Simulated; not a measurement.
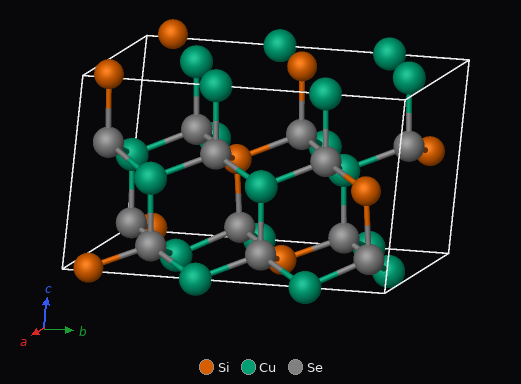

The crystal in a ball-and-stick representation, seen slightly off an axis. The frame is the conventional unit cell; atoms at its boundary are shown with their periodic copies.

The lattice constants are a = 6.632 Å, b = 11.627 Å, c = 6.656 Å, α = 90.00°, β = 108.71°, γ = 90.00°.

The composition is Cu₂SiSe₃.

> What kind of lattice is this?

Base-centred monoclinic.

> Describe the environment of the Cu atoms.

Each Cu has four Se in a tetrahedral arrangement at about 2.4 Å.

> What are the neighbours of Si?

Each Si has four Se in a distorted tetrahedral arrangement at about 2.3 to 2.4 Å.

> Describe the bonded network.

The bonds build a three-dimensional framework.

The structure comes from a structure listed in the Materials Project. The geometry was optimised with DFT, PBEsol, plane waves, PAW.

Cost: a run of the PBEsol relaxation behind this (12 atoms in its input) took 73 s (wall time) on one NVIDIA H100 GPU, with 2 threads of AMD EPYC 7R13 (Zen 3). The host was shared, so the time is rough. The program was a development build.
